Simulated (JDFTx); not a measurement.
**Run report: HgSe, band-structure run**

HgSe (2 atoms in the cell), computed with Kohn-Sham DFT of a periodic cell, PBE, spin-orbit coupling, PseudoDojo-FR-PBE-0.4-standard, no spin polarisation (JDFTx 1.7.0 (patched build)).

The structure derives from an entry of the Crystallography Open Database.

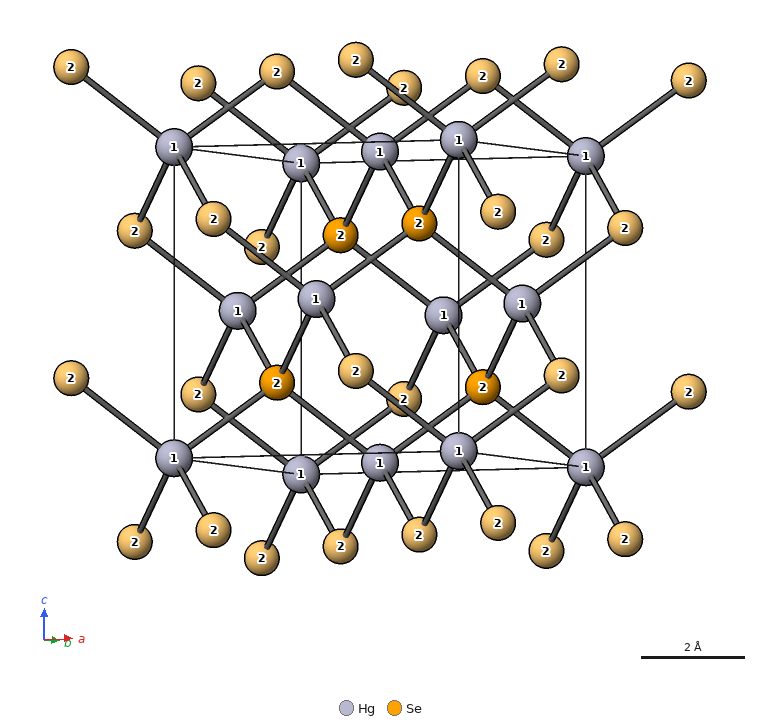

Figure 1. The input geometry (ball-and-stick view of the cell 4 times as large as that of the calculation, set on its symmetry axes, seen at an oblique angle; neighbours outside the cell are drawn fainter; atoms are numbered from 1 in the order of the input).

## Results in brief

```tsv
quantity	value
outcome	converged
space group (tolerance 0.01 Å)	F-43m (216)
electrons treated	36
Fermi energy of the self-consistent step	9.298 eV
gap on the band path	0.00 eV
hardware	1 thread of Intel Xeon @ 2.50GHz (Skylake/Cascade Lake), 16 GiB of memory available, shared host
wall time	6.8 min
peak memory	0.6 GiB
```

## Remarks

The settings depart from the standard set-up of this series, which can bear on the numbers. Points of doubt noted for this run: coarse mesh.

## Input
```
lattice \
    0.0000000000     5.7428776927     5.7428776927 \
    5.7428776927     0.0000000000     5.7428776927 \
    5.7428776927     5.7428776927     0.0000000000
coords-type Lattice
ion Hg     0.0000000000     0.0000000000     0.0000000000 1
ion Se     0.7500000000     0.7500000000     0.7500000000 1

ion-species pseudo/Hg.upf
ion-species pseudo/Se.upf
elec-cutoff 44 352
elec-ex-corr gga-PBE
elec-smearing Fermi 0.0018374661
elec-n-bands 52
spintype spin-orbit
electronic-minimize nIterations 30 energyDiffThreshold 1e-06
davidson-band-ratio 1.3
forces-output-coords Cartesian
include path.kpoints
symmetries none
fix-electron-density run.$VAR

dump-name bands.$VAR
dump End Ecomponents EigStats BandEigs Kpoints Forces
```

## File path.kpoints
```
kpoint +0.0000000000 +0.0000000000 +0.0000000000 0.020000000000
kpoint +0.0714285714 +0.0000000000 +0.0714285714 0.020000000000
kpoint +0.1428571429 +0.0000000000 +0.1428571429 0.020000000000
kpoint +0.2142857143 +0.0000000000 +0.2142857143 0.020000000000
kpoint +0.2857142857 +0.0000000000 +0.2857142857 0.020000000000
kpoint +0.3571428571 +0.0000000000 +0.3571428571 0.020000000000
kpoint +0.4285714286 +0.0000000000 +0.4285714286 0.020000000000
kpoint +0.5000000000 +0.0000000000 +0.5000000000 0.020000000000
kpoint +0.5000000000 +0.0833333333 +0.5833333333 0.020000000000
kpoint +0.5000000000 +0.1666666667 +0.6666666667 0.020000000000
kpoint +0.5000000000 +0.2500000000 +0.7500000000 0.020000000000
kpoint +0.4375000000 +0.3125000000 +0.7500000000 0.020000000000
kpoint +0.3750000000 +0.3750000000 +0.7500000000 0.020000000000
kpoint +0.3281250000 +0.3281250000 +0.6562500000 0.020000000000
kpoint +0.2812500000 +0.2812500000 +0.5625000000 0.020000000000
kpoint +0.2343750000 +0.2343750000 +0.4687500000 0.020000000000
kpoint +0.1875000000 +0.1875000000 +0.3750000000 0.020000000000
kpoint +0.1406250000 +0.1406250000 +0.2812500000 0.020000000000
kpoint +0.0937500000 +0.0937500000 +0.1875000000 0.020000000000
kpoint +0.0468750000 +0.0468750000 +0.0937500000 0.020000000000
kpoint +0.0000000000 +0.0000000000 +0.0000000000 0.020000000000
kpoint +0.0833333333 +0.0833333333 +0.0833333333 0.020000000000
kpoint +0.1666666667 +0.1666666667 +0.1666666667 0.020000000000
kpoint +0.2500000000 +0.2500000000 +0.2500000000 0.020000000000
kpoint +0.3333333333 +0.3333333333 +0.3333333333 0.020000000000
kpoint +0.4166666667 +0.4166666667 +0.4166666667 0.020000000000
kpoint +0.5000000000 +0.5000000000 +0.5000000000 0.020000000000
kpoint +0.5250000000 +0.4500000000 +0.5250000000 0.020000000000
kpoint +0.5500000000 +0.4000000000 +0.5500000000 0.020000000000
kpoint +0.5750000000 +0.3500000000 +0.5750000000 0.020000000000
kpoint +0.6000000000 +0.3000000000 +0.6000000000 0.020000000000
kpoint +0.6250000000 +0.2500000000 +0.6250000000 0.020000000000
kpoint +0.5625000000 +0.2500000000 +0.6875000000 0.020000000000
kpoint +0.5000000000 +0.2500000000 +0.7500000000 0.020000000000
kpoint +0.5000000000 +0.2916666667 +0.7083333333 0.020000000000
kpoint +0.5000000000 +0.3333333333 +0.6666666667 0.020000000000
kpoint +0.5000000000 +0.3750000000 +0.6250000000 0.020000000000
kpoint +0.5000000000 +0.4166666667 +0.5833333333 0.020000000000
kpoint +0.5000000000 +0.4583333333 +0.5416666667 0.020000000000
kpoint +0.5000000000 +0.5000000000 +0.5000000000 0.020000000000
kpoint +0.4791666667 +0.4791666667 +0.5416666667 0.020000000000
kpoint +0.4583333333 +0.4583333333 +0.5833333333 0.020000000000
kpoint +0.4375000000 +0.4375000000 +0.6250000000 0.020000000000
kpoint +0.4166666667 +0.4166666667 +0.6666666667 0.020000000000
kpoint +0.3958333333 +0.3958333333 +0.7083333333 0.020000000000
kpoint +0.3750000000 +0.3750000000 +0.7500000000 0.020000000000
kpoint +0.6250000000 +0.2500000000 +0.6250000000 0.020000000000
kpoint +0.5833333333 +0.1666666667 +0.5833333333 0.020000000000
kpoint +0.5416666667 +0.0833333333 +0.5416666667 0.020000000000
kpoint +0.5000000000 +0.0000000000 +0.5000000000 0.020000000000
```

Launch command:
```bash
jdftx -c 1 -i bands.in -o bands.out
```

## The program's output
```
*************** JDFTx 1.7.0 (patched build) ***************

Input parsed successfully to the following command list (including defaults):
[... the input with its defaults ...]

---------- Initializing the Grid ----------
R =
[            0      5.74288      5.74288  ]
[      5.74288            0      5.74288  ]
[      5.74288      5.74288            0  ]
unit cell volume = 378.808
G =
[  -0.547042   0.547042   0.547042  ]
[   0.547042  -0.547042   0.547042  ]
[   0.547042   0.547042  -0.547042  ]
Minimum fftbox size, Smin = [  72  72  72  ]
Chosen fftbox size, S = [  72  72  72  ]

---------- Initializing tighter grid for wavefunction operations ----------
R =
[            0      5.74288      5.74288  ]
[      5.74288            0      5.74288  ]
[      5.74288      5.74288            0  ]
unit cell volume = 378.808
G =
[  -0.547042   0.547042   0.547042  ]
[   0.547042  -0.547042   0.547042  ]
[   0.547042   0.547042  -0.547042  ]
Minimum fftbox size, Smin = [  52  52  52  ]
Chosen fftbox size, S = [  54  54  54  ]

---------- Exchange Correlation functional ----------
Initalized PBE GGA exchange.
Initalized PBE GGA correlation.

---------- Setting up pseudopotentials ----------
Width of ionic core gaussian charges (only for fluid interactions / plotting) set to 0

Reading pseudopotential file 'pseudo/Hg.upf':
  'Hg' pseudopotential, 'PBE' functional
  Generated using ONCVPSP code by D. R. Hamann
  20 valence electrons, 6 orbitals, 12 projectors, 1001 radial grid points, with lMax = 3
    5S    l: 0   occupation:  2.0   eigenvalue: -4.332157
    5P    l: 1   occupation:  4.0   eigenvalue: -2.264053
    5P    l: 1   occupation:  2.0   eigenvalue: -2.935356
    5D    l: 2   occupation:  6.0   eigenvalue: -0.336635
    5D    l: 2   occupation:  4.0   eigenvalue: -0.404060
    6S    l: 0   occupation:  2.0   eigenvalue: -0.250968
  Core radius for overlap checks: 1.57 bohrs.

Reading pseudopotential file 'pseudo/Se.upf':
  'Se' pseudopotential, 'PBE' functional
  Generated using ONCVPSP code by D. R. Hamann
  16 valence electrons, 5 orbitals, 10 projectors, 1001 radial grid points, with lMax = 2
    3D    l: 2   occupation:  6.0   eigenvalue: -1.938329
    3D    l: 2   occupation:  4.0   eigenvalue: -1.971201
    4S    l: 0   occupation:  2.0   eigenvalue: -0.635120
    4P    l: 1   occupation:  2.7   eigenvalue: -0.234806
    4P    l: 1   occupation:  1.3   eigenvalue: -0.248593
  Core radius for overlap checks: 1.83 bohrs.

Initialized 2 species with 2 total atoms.

Folded 50 k-points by 1x1x1 to 50 k-points.

---------- Setting up k-points, bands, fillings ----------
No reducable k-points.
Computing the number of bands and number of electrons
Calculating initial fillings.
nElectrons:  36.000000   nBands: 52   nStates: 50

----- Setting up reduced wavefunction bases (one per k-point) -----
average nbasis = 5275.180 , ideal nbasis = 5280.703

---------- Setting up ewald sum ----------
Optimum gaussian width for ewald sums = 2.608316 bohr.
Real space sum over 1331 unit cells with max indices [  5  5  5  ]
Reciprocal space sum over 2197 terms with max indices [  6  6  6  ]

---------- Allocating electronic variables ----------
Reading n from file 'run.n' ... done
Initializing wave functions:  linear combination of atomic orbitals
Note: number of bands (52) exceeds available atomic orbitals (38)

----------- Band structure minimization -------------
Minimization will be done independently for each quantum number.

---- Minimization of quantum number:     0  [ +0.0000000 +0.0000000 +0.0000000 ]  0.020000000 ----
BandDavidson: Iter:   0  Eband: -0.378289898558486
BandDavidson: Iter:   1  Eband: -0.426736182965982  dEband: -4.844628e-02
BandDavidson: Iter:   2  Eband: -0.432807522274046  dEband: -6.071339e-03
BandDavidson: Iter:   3  Eband: -0.433717480283294  dEband: -9.099580e-04
[... 674 lines of inner loops ...]
BandDavidson: Iter:  10  Eband: -0.425816176085716  dEband: -1.204190e-06
BandDavidson: Iter:  11  Eband: -0.425816717284910  dEband: -5.411992e-07
BandDavidson: Converged (dEband<1.000000e-06)
	FillingsUpdate:  mu: +0.342362507  nElectrons: 36.000000
WARNING: these k-points are no uniform mesh, so that mu and the fillings of partly filled bands are only those of these points: take mu from the calculation that made the density or potential.

Dumping 'bands.eigStats' ...
	eMin: -3.866556 at state 0 ( [ +0.000000 +0.000000 +0.000000 ] spin 0 )
	HOMO: +0.341663 at state 0 ( [ +0.000000 +0.000000 +0.000000 ] spin 0 )
	mu  : +0.342363
	LUMO: +0.351171 at state 19 ( [ +0.046875 +0.046875 +0.093750 ] spin 0 )
	eMax: +0.874489 at state 5 ( [ +0.357143 +0.000000 +0.357143 ] spin 0 )
	HOMO-LUMO gap: +0.009508
	Optical gap  : +0.010832 at state 19 ( [ +0.046875 +0.046875 +0.093750 ] spin 0 )
Done!
```
